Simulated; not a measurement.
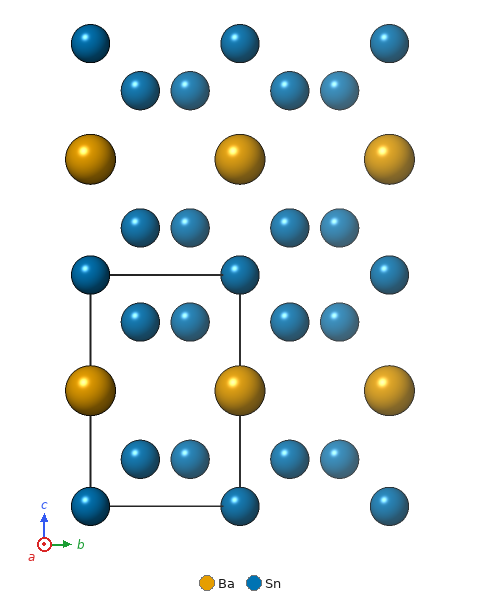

Projection along an edge of the hexagonal mesh, stacking direction c upwards. Every atom sits on one of the three columns of the mesh; call them A, B, C in the order in which they first turn up. The sequence starts with the first layer at or above the cell's origin.

BaSn₅ (space group P6/mmm, No. 191): the geometry relaxed with DFT r2SCAN, scalar-relativistic, plane waves, PAW.

Give the sequence of layers in one repeat, with element and column.

Answer. Sn(A) – Sn(B)+Sn(C) – Ba(A) – Sn(B)+Sn(C) (four layers in 7.23 Å).

Timing: a run of the r2SCAN cell relaxation behind this (6 atoms in its input) needed 4.7 min of wall time on one thread of Arm Neoverse V1. The host was shared with other jobs. The program was a development build.
